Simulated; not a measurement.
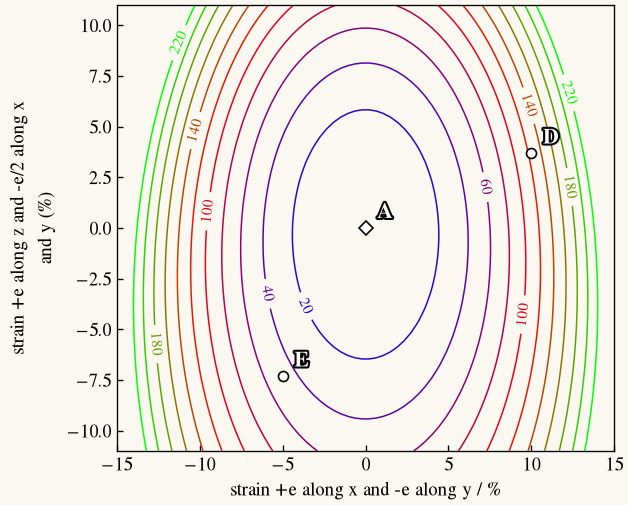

BiBrO (P4/nmm, No. 129; 6 atoms in the cell). The energy is mapped over two homogeneous strains (x along [1 0 0], y along [0 1 0], z along [0 0 1] of the conventional cell). The first coordinate is: strain +e along x and -e along y; the second: strain +e along z and -e/2 along x and y. Nothing is relaxed (fractional coordinates fixed). The grid has 7 × 7 points; 28 points were computed and 21 follow by symmetry. Points are written as (first, second). Energies: meV/atom, counted from the lowest grid point. These are results of an electronic-structure code, DFT LDA, scalar-relativistic, plane waves, PAW, not measurements. Settings: cutoff 520 eV, k-mesh 8×8×4 in the order of the run's cell vectors, gaussian smearing 0.05 eV, no spin polarisation.

The picture shows contour lines labelled in meV/atom (none above 220), lettered points. Between grid points the surface is interpolated.

Is E the lowest point of the computed grid?

Answer. No. E lies 48 meV/atom above the lowest grid point, which is at (0 %, 0.0 %).

What kind of point is each of A, D, E: minimum, saddle, maximum or slope?

Answer. A: minimum; D: on a slope; E: on a slope. (In these two coordinates alone; a stationary point may lie a little off the grid point.)

Run time: the run behind this (6 atoms in its input) took 10 min of wall time on 2 threads of Arm Neoverse N1. The command was `dft run input.yaml --threads 2 --pin off --max-ram 4096MiB --backend cpu --events-out ev --progress --plain --runs-dir out`. The host was shared with other jobs. The program was a development build.
